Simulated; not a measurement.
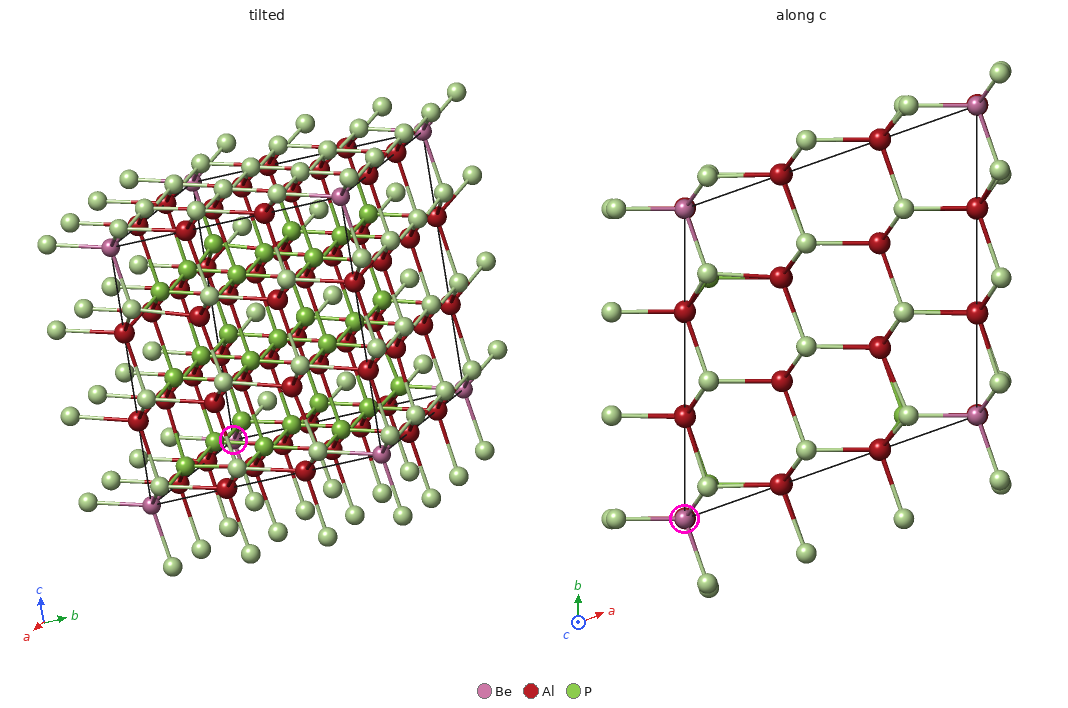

A ball-and-stick rendering, viewed slightly off an axis and along the c axis. Lines trace the edges of the simulation cell. Periodic images bonded to atoms of the box are shown as well, in fainter colours.

Cell constants: a = 11.563 Å, b = 11.563 Å, c = 11.563 Å, α = 60.00°, β = 60.00°, γ = 60.00°.

The composition is BeAl26P27.

Which of the Bravais lattices applies?

Face-centred cubic.

What does the coordination shell of Al look like?

Each Al has four P in a tetrahedral arrangement at about 2.4 Å.

How far does the bonding extend?

The bonds build a three-dimensional framework.

How highly coordinated are the atoms?

Going by the bonds shown, the numbers of neighbours are P 4.

Starting structure: a structure as deposited in the Crystallography Open Database, repeated into a supercell with a point defect put in. The atoms were relaxed in a fixed cell with DFT, PBE, plane-wave PAW, scalar-relativistic.

Cost: a run of the calculation behind this (54 atoms in its input) took 1.9 min of wall time on 4 threads of Arm Neoverse V1, with a peak memory of 4 GiB. The host was shared with other jobs. The program was a development build.
